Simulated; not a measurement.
Single-point calculation, with input and output: CuO (part 2 of 2)

The same run, continued: CuO (slab, 32 atoms in the cell); DFT PBEsol, scalar-relativistic, plane waves, PAW, no spin polarisation; cutoff 420 eV, 9×6×1 k-mesh, Gaussian smearing of 0.1 eV. The structure derives from an entry of the Crystallography Open Database. It belongs to a series of runs on one base structure; here: (0 1 1) slab cut from the bulk.

## Output, continued
```
  k-point 0: bands = ["-109.8203", "-109.8203", "-109.8202", "-109.8202", "-109.7174", "-109.7174", "-109.7173", "-109.7173", "-109.6723", "-109.6721", "-109.6715", "-109.6715", "-108.9252", "-108.9251", "-108.9250", "-108.9250", "-67.5102", "-67.5102", "-67.5093", "-67.5093", "-67.4666", "-67.4666", "-67.4649", "-67.4649", "-67.3872", "-67.3871", "-67.3864", "-67.3864", "-67.3333", "-67.3333", "-67.3319", "-67.3315", "-67.3313", "-67.3303", "-67.3244", "-67.3243", "-67.2780", "-67.2751", "-67.2751", "-67.2746",
      "-67.0344", "-67.0344", "-67.0339", "-67.0339", "-67.0103", "-67.0100", "-67.0097", "-67.0097", "-66.9955", "-66.9948", "-66.9899", "-66.9899", "-66.6236", "-66.6236", "-66.6212", "-66.6212", "-66.4749", "-66.4749", "-66.4748", "-66.4748", "-66.2788", "-66.2788", "-66.2782", "-66.2782", "-17.1982", "-16.9193", "-16.4903", "-16.2024", "-16.1831", "-16.0992", "-16.0939", "-16.0620", "-15.9606", "-15.8894", "-15.8052", "-15.6046", "-14.7748", "-14.7748", "-14.6441", "-14.6439",
      "-5.5430", "-4.9355", "-4.1914", "-4.0698", "-4.0654", "-3.8000", "-3.7611", "-3.7397", "-3.7263", "-3.6327", "-3.4153", "-3.3649", "-3.2652", "-3.2222", "-3.0473", "-3.0413", "-2.9056", "-2.8305", "-2.8208", "-2.8102", "-2.8059", "-2.7914", "-2.5275", "-2.4606", "-2.4483", "-2.3805", "-2.3211", "-2.2654", "-2.2412", "-2.1513", "-2.0769", "-1.9438", "-1.9320", "-1.8860", "-1.7187", "-1.7128", "-1.5792", "-1.5082", "-1.4629", "-1.3324",
      "-1.2206", "-1.1378", "-1.0297", "-0.6931", "-0.6717", "-0.6044", "-0.5134", "-0.4692", "-0.4397", "-0.3520", "-0.2872", "-0.2347", "-0.2232", "-0.1954", "-0.1282", "-0.1000", "-0.0063", "0.0141", "0.1035", "0.1355", "0.1733", "0.1784", "0.1959", "0.1961", "0.2153", "0.2169", "0.2723", "0.2833", "0.2960", "0.2985", "0.3023", "0.3170", "0.3289", "0.3659", "0.3709", "0.4179", "0.4266", "0.4686", "0.5044", "0.5400",
      "0.5587", "0.5728", "0.5988", "0.6010", "0.6481", "0.6690", "0.6929", "0.6982", "0.7625", "0.7984", "0.8364", "0.8627", "0.8651", "0.8747", "0.9197", "0.9609", "0.9880", "0.9966", "1.0271", "1.0520", "1.0595", "1.1464", "1.1492", "1.1791", "1.2610", "1.3470", "1.3783", "1.4591", "1.5522", "1.5915", "1.6666", "1.8145", "1.8610", "1.9049", "2.1506", "2.2743", "2.4091", "2.4172", "2.6494", "2.6888",
      "2.8895", "2.9529", "3.0976", "3.1905", "3.3817", "3.4122", "3.4590", "3.8509", "4.4471", "4.7749", "5.1441", "5.4741", "6.1400", "6.5251", "7.0467", "7.3730", "7.5781", "7.7663", "7.7903", "7.8421", "8.1267", "8.1915", "8.3731", "8.4576", "8.4809", "8.6487", "8.9206", "9.1483", "9.3241", "10.3756", "10.6417", "11.0602", "11.2539", "11.2832", "11.4700", "11.8395", "12.1732", "12.2615", "12.7687", "12.7921"]
  k-point 1: bands = ["-109.8203", "-109.8203", "-109.8202", "-109.8202", "-109.7174", "-109.7174", "-109.7173", "-109.7173", "-109.6723", "-109.6721", "-109.6715", "-109.6715", "-108.9251", "-108.9251", "-108.9250", "-108.9250", "-67.5102", "-67.5102", "-67.5093", "-67.5093", "-67.4665", "-67.4665", "-67.4650", "-67.4650", "-67.3872", "-67.3871", "-67.3864", "-67.3864", "-67.3331", "-67.3331", "-67.3318", "-67.3316", "-67.3314", "-67.3304", "-67.3244", "-67.3243", "-67.2779", "-67.2754", "-67.2750", "-67.2745",
      "-67.0343", "-67.0343", "-67.0339", "-67.0339", "-67.0103", "-67.0100", "-67.0098", "-67.0097", "-66.9955", "-66.9948", "-66.9899", "-66.9899", "-66.6234", "-66.6234", "-66.6213", "-66.6213", "-66.4749", "-66.4749", "-66.4748", "-66.4748", "-66.2787", "-66.2787", "-66.2783", "-66.2783", "-17.1591", "-16.8847", "-16.4635", "-16.4136", "-16.2620", "-16.0781", "-16.0492", "-15.9866", "-15.9417", "-15.8629", "-15.8026", "-15.6129", "-14.7660", "-14.7659", "-14.6528", "-14.6525",
      "-5.4525", "-4.8496", "-4.1095", "-4.0144", "-4.0087", "-3.9936", "-3.7324", "-3.6691", "-3.6417", "-3.5562", "-3.5446", "-3.2764", "-3.2186", "-3.1635", "-3.0696", "-2.9978", "-2.9108", "-2.8703", "-2.8631", "-2.8398", "-2.8197", "-2.7588", "-2.6799", "-2.5997", "-2.5567", "-2.4488", "-2.4351", "-2.2389", "-2.2127", "-2.2059", "-2.1397", "-2.0642", "-2.0443", "-1.8836", "-1.7455", "-1.6778", "-1.5699", "-1.4626", "-1.4107", "-1.3744",
      "-1.2284", "-1.1412", "-0.9206", "-0.7082", "-0.6892", "-0.6688", "-0.6126", "-0.5157", "-0.4377", "-0.3531", "-0.3381", "-0.2026", "-0.1929", "-0.1806", "-0.1242", "-0.0892", "-0.0493", "-0.0092", "0.0328", "0.1006", "0.1261", "0.1374", "0.2088", "0.2146", "0.2362", "0.2667", "0.2678", "0.2814", "0.2961", "0.2973", "0.3357", "0.3488", "0.3568", "0.3862", "0.4007", "0.4360", "0.4363", "0.4520", "0.5323", "0.5367",
      "0.5490", "0.5526", "0.5802", "0.5899", "0.6133", "0.6270", "0.6812", "0.6867", "0.7333", "0.7785", "0.8039", "0.8889", "0.9524", "0.9663", "0.9788", "0.9934", "1.0418", "1.0595", "1.0731", "1.1073", "1.1154", "1.1936", "1.2043", "1.2401", "1.2654", "1.3838", "1.4445", "1.4499", "1.5634", "1.5890", "1.6604", "1.8580", "1.8625", "1.8882", "2.2000", "2.2773", "2.4162", "2.4655", "2.5906", "2.7321",
      "2.9075", "2.9597", "3.0157", "3.1598", "3.3383", "3.3787", "3.3990", "3.7897", "4.6646", "4.9646", "5.3088", "5.5793", "6.2527", "6.5697", "7.0611", "7.3610", "7.3700", "7.5101", "7.6413", "7.8103", "7.9139", "8.1214", "8.1527", "8.4050", "8.4381", "8.8423", "8.9927", "9.3092", "9.4633", "10.2519", "10.3624", "10.5426", "10.9368", "11.2708", "11.4640", "11.9599", "12.5102", "12.6787", "12.6814", "12.9496"]
  k-point 2: bands = ["-109.8203", "-109.8203", "-109.8202", "-109.8202", "-109.7174", "-109.7174", "-109.7173", "-109.7173", "-109.6722", "-109.6721", "-109.6715", "-109.6715", "-108.9251", "-108.9251", "-108.9251", "-108.9250", "-67.5100", "-67.5100", "-67.5095", "-67.5095", "-67.4662", "-67.4662", "-67.4653", "-67.4653", "-67.3870", "-67.3869", "-67.3866", "-67.3866", "-67.3328", "-67.3328", "-67.3319", "-67.3318", "-67.3315", "-67.3307", "-67.3244", "-67.3243", "-67.2774", "-67.2761", "-67.2749", "-67.2745",
      "-67.0342", "-67.0342", "-67.0340", "-67.0340", "-67.0102", "-67.0100", "-67.0099", "-67.0098", "-66.9953", "-66.9950", "-66.9899", "-66.9899", "-66.6230", "-66.6230", "-66.6218", "-66.6218", "-66.4749", "-66.4749", "-66.4749", "-66.4749", "-66.2786", "-66.2786", "-66.2784", "-66.2784", "-17.0456", "-16.7853", "-16.6506", "-16.4500", "-16.3876", "-16.1525", "-16.0356", "-15.9408", "-15.8585", "-15.7999", "-15.7860", "-15.6414", "-14.7419", "-14.7417", "-14.6764", "-14.6762",
      "-5.1957", "-4.6068", "-4.3878", "-3.8832", "-3.8800", "-3.8612", "-3.8194", "-3.5523", "-3.5287", "-3.4285", "-3.4118", "-3.2772", "-3.2084", "-3.1029", "-3.0892", "-3.0363", "-2.9739", "-2.9425", "-2.8968", "-2.8733", "-2.8709", "-2.8128", "-2.8116", "-2.7584", "-2.7237", "-2.6660", "-2.5499", "-2.4459", "-2.3335", "-2.2959", "-2.1699", "-2.1034", "-2.0208", "-1.9269", "-1.9124", "-1.7674", "-1.5463", "-1.4834", "-1.4143", "-1.2285",
      "-1.2116", "-1.0912", "-0.9495", "-0.8706", "-0.6763", "-0.6554", "-0.6419", "-0.5820", "-0.4740", "-0.4487", "-0.3595", "-0.2791", "-0.2766", "-0.1776", "-0.0899", "-0.0825", "-0.0460", "-0.0136", "0.0399", "0.0587", "0.0971", "0.1746", "0.1976", "0.2139", "0.2268", "0.2668", "0.2741", "0.2893", "0.3004", "0.3481", "0.3533", "0.3822", "0.3916", "0.4125", "0.4302", "0.4426", "0.4461", "0.4525", "0.4866", "0.5189",
      "0.5515", "0.5559", "0.5740", "0.6206", "0.6322", "0.6497", "0.6621", "0.6928", "0.7506", "0.7955", "0.8281", "0.8370", "0.9818", "0.9987", "1.0265", "1.0678", "1.0818", "1.1070", "1.1898", "1.2106", "1.2322", "1.2645", "1.2879", "1.3086", "1.3853", "1.4259", "1.4620", "1.5184", "1.6523", "1.6779", "1.6928", "1.8197", "1.8290", "2.0256", "2.2067", "2.3772", "2.4337", "2.5461", "2.6059", "2.7918",
      "2.7947", "2.9551", "2.9592", "3.1260", "3.1268", "3.2919", "3.3241", "3.6254", "5.2346", "5.4721", "5.7602", "5.8940", "6.5262", "6.6897", "6.7432", "6.8802", "6.9401", "7.0559", "7.4358", "7.5401", "7.9472", "7.9731", "8.2028", "8.3254", "8.4577", "8.7565", "8.7607", "9.3230", "9.5779", "10.0261", "10.2201", "10.3608", "10.8571", "11.1535", "11.3720", "12.1864", "12.3126", "12.3951", "12.5127", "12.9181"]
  k-point 27: bands = ["-109.8203", "-109.8203", "-109.8202", "-109.8202", "-109.7174", "-109.7174", "-109.7173", "-109.7173", "-109.6720", "-109.6719", "-109.6718", "-109.6717", "-108.9251", "-108.9251", "-108.9250", "-108.9250", "-67.5102", "-67.5102", "-67.5094", "-67.5094", "-67.4665", "-67.4665", "-67.4650", "-67.4650", "-67.3872", "-67.3872", "-67.3865", "-67.3865", "-67.3334", "-67.3334", "-67.3320", "-67.3319", "-67.3309", "-67.3308", "-67.3239", "-67.3239", "-67.2767", "-67.2763", "-67.2750", "-67.2749",
      "-67.0344", "-67.0344", "-67.0341", "-67.0341", "-67.0102", "-67.0101", "-67.0099", "-67.0098", "-66.9955", "-66.9954", "-66.9894", "-66.9893", "-66.6234", "-66.6234", "-66.6214", "-66.6214", "-66.4749", "-66.4749", "-66.4748", "-66.4748", "-66.2788", "-66.2788", "-66.2783", "-66.2783", "-16.7156", "-16.5748", "-16.5397", "-16.4661", "-16.3442", "-16.3047", "-16.0250", "-15.9907", "-15.8926", "-15.8652", "-15.7594", "-15.7158", "-14.7946", "-14.7945", "-14.6337", "-14.6337",
      "-4.7289", "-4.4346", "-4.4007", "-4.3659", "-4.3065", "-4.2128", "-4.0733", "-4.0064", "-3.9671", "-3.9297", "-3.6115", "-3.5405", "-3.3671", "-3.3049", "-3.2607", "-3.2496", "-3.1076", "-3.0563", "-3.0223", "-2.9916", "-2.9491", "-2.8891", "-2.8715", "-2.8486", "-2.7665", "-2.7241", "-2.6153", "-2.4584", "-2.3108", "-2.2176", "-2.0794", "-2.0061", "-1.8650", "-1.7968", "-1.7741", "-1.6857", "-1.5201", "-1.4064", "-1.2415", "-1.2198",
      "-0.9854", "-0.9006", "-0.7609", "-0.6886", "-0.5598", "-0.5199", "-0.4983", "-0.4685", "-0.4445", "-0.3733", "-0.3548", "-0.3290", "-0.1670", "-0.1185", "0.0293", "0.0390", "0.0449", "0.0540", "0.0636", "0.0672", "0.0793", "0.0996", "0.1214", "0.1244", "0.1553", "0.1780", "0.2178", "0.2374", "0.2443", "0.2506", "0.3262", "0.3500", "0.3830", "0.3928", "0.4296", "0.4465", "0.4598", "0.4742", "0.4808", "0.5069",
      "0.5622", "0.5881", "0.6127", "0.6423", "0.6525", "0.6964", "0.7463", "0.7558", "0.7697", "0.7947", "0.8245", "0.8594", "0.8984", "0.9300", "0.9490", "0.9702", "0.9986", "1.0154", "1.0563", "1.0653", "1.1391", "1.1652", "1.2071", "1.2165", "1.2272", "1.2381", "1.3328", "1.3425", "1.3941", "1.4029", "1.7719", "1.7906", "2.2326", "2.3386", "2.4141", "2.5200", "2.6250", "2.6709", "2.7611", "2.8129",
      "2.9991", "3.0627", "3.1567", "3.2060", "3.3047", "3.3804", "3.4117", "3.4406", "6.5991", "6.6799", "6.8388", "6.8796", "7.0281", "7.0834", "7.2889", "7.3721", "7.5825", "7.6824", "8.1581", "8.1764", "8.3276", "8.3894", "8.4644", "8.5588", "8.7561", "8.7842", "9.5274", "9.6686", "10.0335", "10.3407", "10.5047", "10.6009", "10.8992", "10.9975", "11.2487", "11.3820", "11.4488", "11.7738", "11.8735", "11.9673"]
```

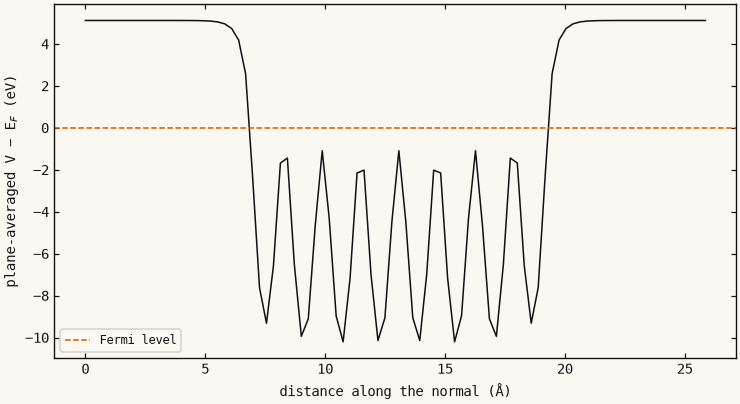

**Figure 1.** Plane average of the electrostatic potential energy of an electron across the cell, from the Fermi level. The vacuum level lies 5.12 eV above the Fermi level.

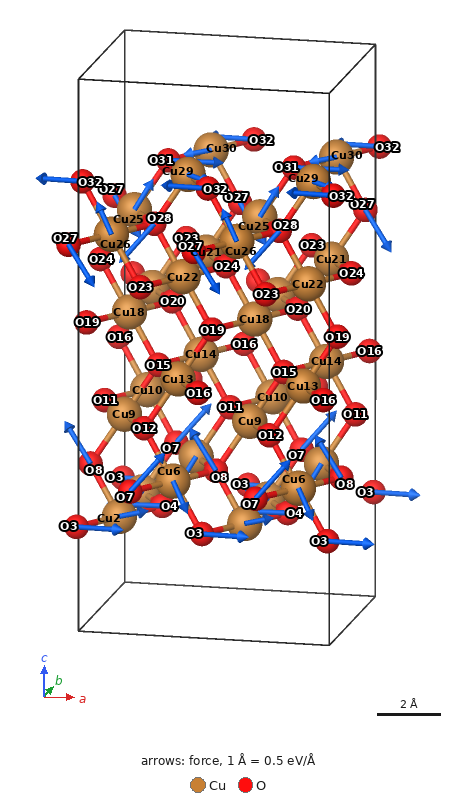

**Figure 2.** Forces on the atoms as blue arrows (ball-and-stick view of the 2 × 1 repeat of the cell, with the vacuum cut short, seen slightly off an axis; bonded neighbours outside the cell are drawn too; atoms are numbered from 1 in the order of the input); the smallest are left out. The largest act on O3, O4, O31, O32 (0.90 eV/Å); O7, O8, O27, O28 (0.84 eV/Å); Cu5, Cu6, Cu25, Cu26 (0.58 eV/Å); Cu1, Cu2, Cu29, Cu30 (0.49 eV/Å). The geometry is not a stationary point of this energy.

Time and hardware: the PBEsol single point behind this (32 atoms in its input) took 4.8 min of wall time on 4 threads of Intel Xeon at 2.5 GHz (Skylake/Cascade Lake), with a peak memory of 5.1 GiB. The command was `dft run input.yaml --threads 4 --pin off --max-ram 10240MiB --backend cpu --events-out ev --progress --plain --runs-dir out`. The host was shared with other jobs. The program was a development build.
